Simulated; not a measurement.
**A point defect in PtS: densities and their changes**

Supercell: a = 9.88 Å, b = 9.88 Å, c = 14.09 Å, α = 110.54°, β = 110.54°, γ = 90.00°.

Method: DFT PBE, scalar-relativistic, plane waves, PAW.

Core electrons are frozen (PAW), so the maps are meaningful between the atoms, not at the nuclei.

### 1. The defect

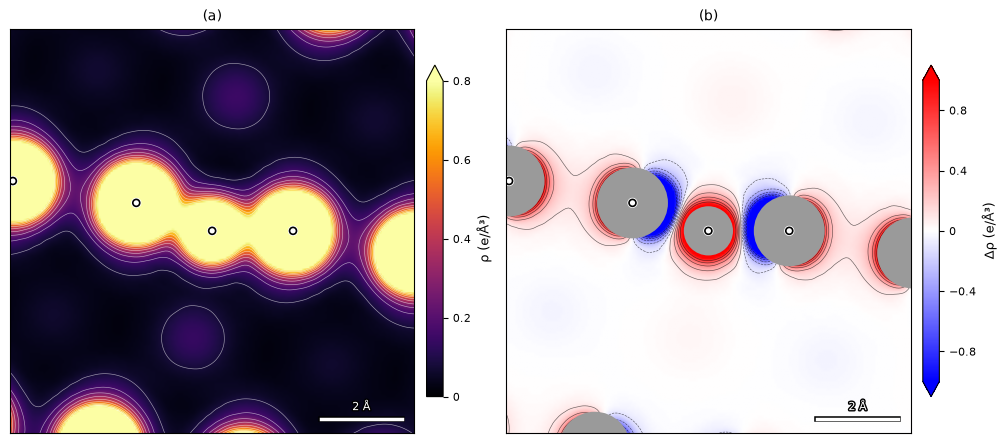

A point defect in PtS, in a 64-site supercell (relaxed): (a) valence pseudo-density and (b) its difference from the perfect crystal, on a plane through the defect site (centre) and two of its neighbours; periodic copies of the defect may show near the edges. Circles mark nuclei; grey discs cover the cores in (b).

Host space group P4_2/mmc; k mesh 1×1×1 (Γ alone, too coarse to place levels well against the band edges), Gaussian smearing of 0.05 eV; spin-polarised. The host cell comes from a database of computed structures, not from a measurement. The defect started at one place with small seeded moments; other sites and spin states weren't tried.

Which defect is it: interstitial N, interstitial H or interstitial Li?

Answer. Interstitial N: the cell holds an extra atom off the host sites. Counted by group (filled d shells left out), the cell holds 5 valence electrons more than the perfect one.

### 2. Spin

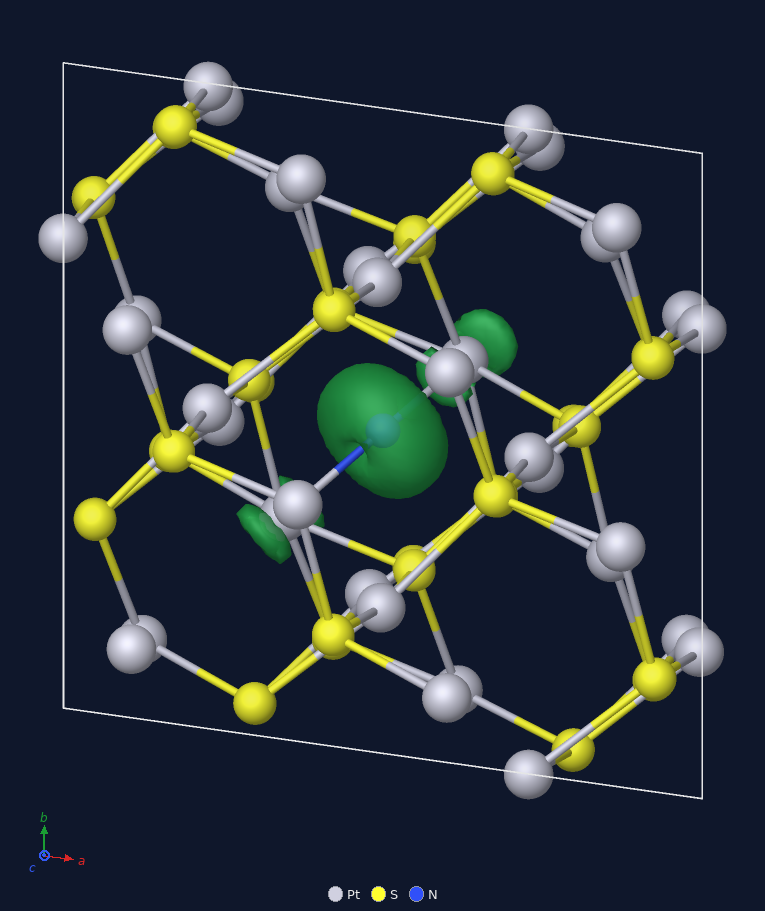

Interstitial N in PtS (64-site supercell, relaxed). Spin density (up less down): green surfaces at +0.1, none at −0.1 e/Å³, in the supercell (defect at the centre) seen along the c axis.

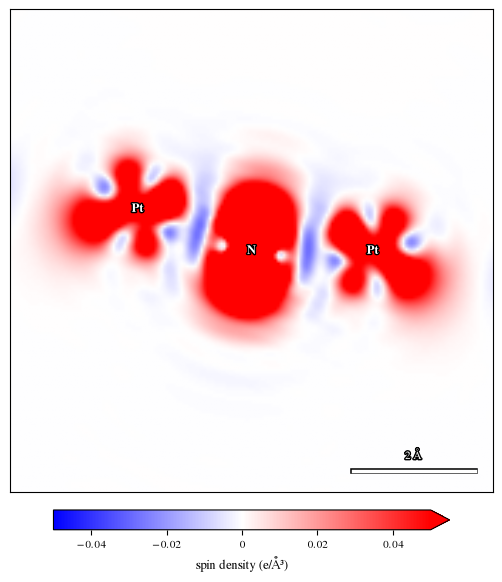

The same field as a map on a plane through the defect site (centre) and two of its neighbours; periodic copies of the defect may show near the edges.

How large is the moment, and where does it sit?

Answer. The supercell carries 2.3 μB, not a whole number, so levels are partly filled under the smearing.
- The unpaired spin is localised: about 85 % of it stands above the even share that like atoms far from the site hold, and about 80 % lies on the seven atoms within 2.9 Å of the site, out of 65. The largest shares are on the N atom at the site (60 %) and two Pt atoms 2.0 Å from the site (20 % together).
- Shares are sums over atomic cells sized by the Bader volumes, so neighbours' cells catch the tails of the central atom's orbitals, and their own moments can be near zero or opposite.
- The cell has no gap at its Fermi level, so the moment rests on partly filled levels; PBE's spreading of carriers and the small cell can cause this, and an isolated defect may keep a whole moment.

### 3. States near the Fermi level

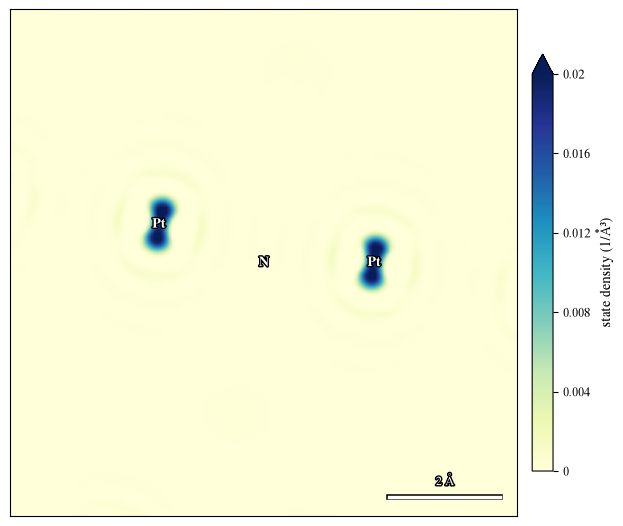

Interstitial N in PtS (64-site supercell, relaxed). Density of the Kohn–Sham states between −0.04 and +0.04 eV from the Fermi level, scaled to one electron: a map on a plane through the defect site (centre) and two of its neighbours; periodic copies of the defect may show near the edges.

Describe this state.

Answer. The summed density of these states is spread over much of the cell: about 10 % lies on the seven atoms within 2.9 Å of the site, out of 65. Shares are sums over atomic cells sized by the Bader volumes. Projected on a minimal set of atomic orbitals, a measure other than the cells, its character is Pt 5d (70 %) and S 3s (25 %). The window holds 2 spin-orbitals, partly filled. The perfect supercell's gap on this k mesh is 0.5 eV (semilocal functionals narrow gaps, and a coarse mesh can miss the band edges). The defect cell has no gap at its Fermi level, and these states belong to a host band.

### 4. Another window

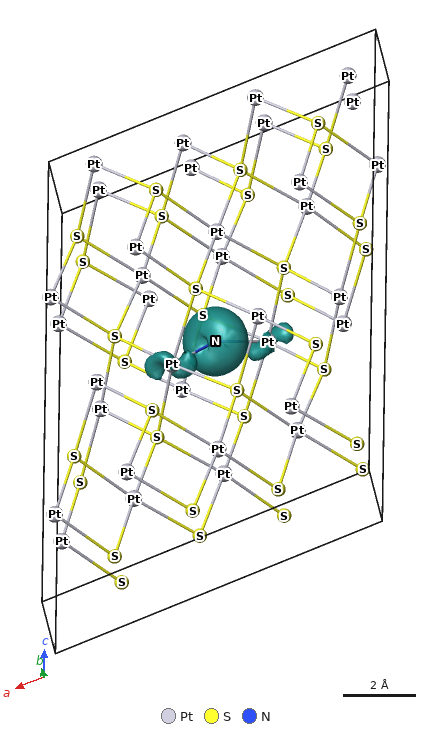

Interstitial N in PtS (64-site supercell, relaxed). Density of the Kohn–Sham states between +0.44 and +0.56 eV from the Fermi level, scaled to one electron: teal surface at 0.04 1/Å³, in the supercell (defect at the centre) seen at an oblique angle.

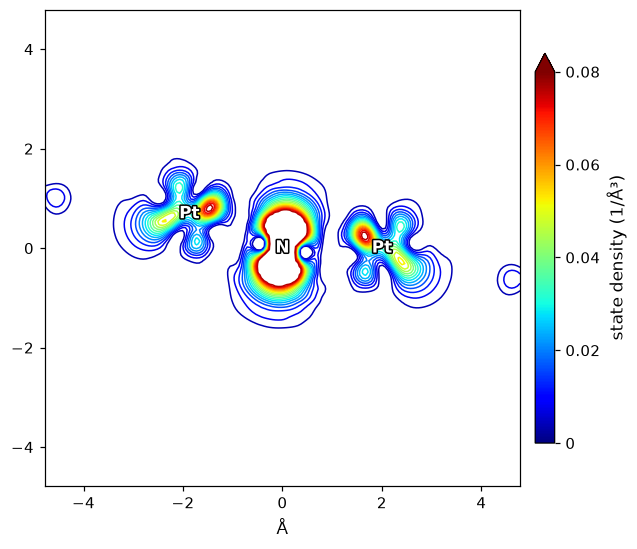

Also shown: a map on a plane through the defect site (centre) and two of its neighbours; periodic copies of the defect may show near the edges.

Is this a localised defect state, and where does it sit?

Answer. The summed density of these states is localised: about 80 % of it stands above the even share that like atoms far from the site hold, and about 70 % lies on the seven atoms within 2.9 Å of the site, out of 65. The largest shares are on the N atom at the site (45 %) and two Pt atoms 2.0 Å from the site (20 % together).
- Shares are sums over atomic cells sized by the Bader volumes.
- Projected on a minimal set of atomic orbitals, a measure other than the cells, its character is N 2p (60 %), Pt 5d (25 %) and S 3p (10 %).
- The window holds 2 spin-orbitals, empty, all of one spin.
- The perfect supercell's gap on this k mesh is 0.5 eV (semilocal functionals narrow gaps, and a coarse mesh can miss the band edges).

### 5. Changing the charge

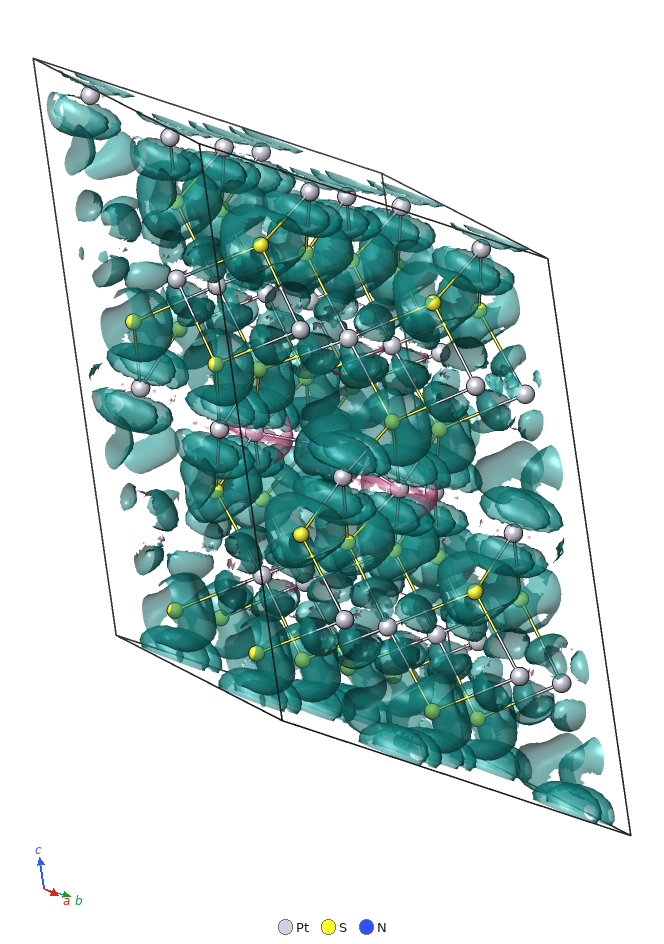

*Interstitial N in PtS (64-site supercell, charge −1 at the neutral defect's positions). Change of density from the neutral defect, for each electron added, positive where density is gained: teal surfaces at +0.001 and pink ones at −0.001 1/Å³, in the supercell (defect at the centre) seen slightly off an axis (the regions close to the nuclei are left out). Cores are masked to 0.9 Å (Pt), 0.7 Å (S) and 0.6 Å (N).*

Host space group P4_2/mmc; k mesh 1×1×1 (Γ alone, too coarse to place levels well against the band edges), Gaussian smearing of 0.05 eV; spin-polarised; the charge is compensated by a uniform background, with no correction for the cell's size. The N atom has relaxed 0.7 Å away from where it was put; distances are from its end position. The host cell comes from a database of computed structures, not from a measurement. The defect started at one place with small seeded moments; other sites and spin states weren't tried.

Where does the charge come from or go?

Answer. The map is the change of the whole density, so it holds the host's screening as well as the carrier: under 10 % of it stands above the even share that like atoms far from the site hold, and about 10 % lies on the seven atoms within 2.9 Å of the site, out of 65. Shares are sums over atomic cells sized by the Bader volumes. The moment goes from 2.3 to 2.0 μB; a value that isn't whole means levels partly filled under the smearing. The neutral cell has no gap at its Fermi level: its highest electrons sit in a partly filled band, so moments needn't be whole; PBE's narrow gaps, its spreading of carriers and the small cell can add to this.

Run times: 66 s (neutral defect), 2.4 s (perfect supercell), 14 s (state densities) and 67 s (charged defect), on 8 threads of AMD EPYC 9R45 96-Core Processor (Zen 5), with other jobs on the host.
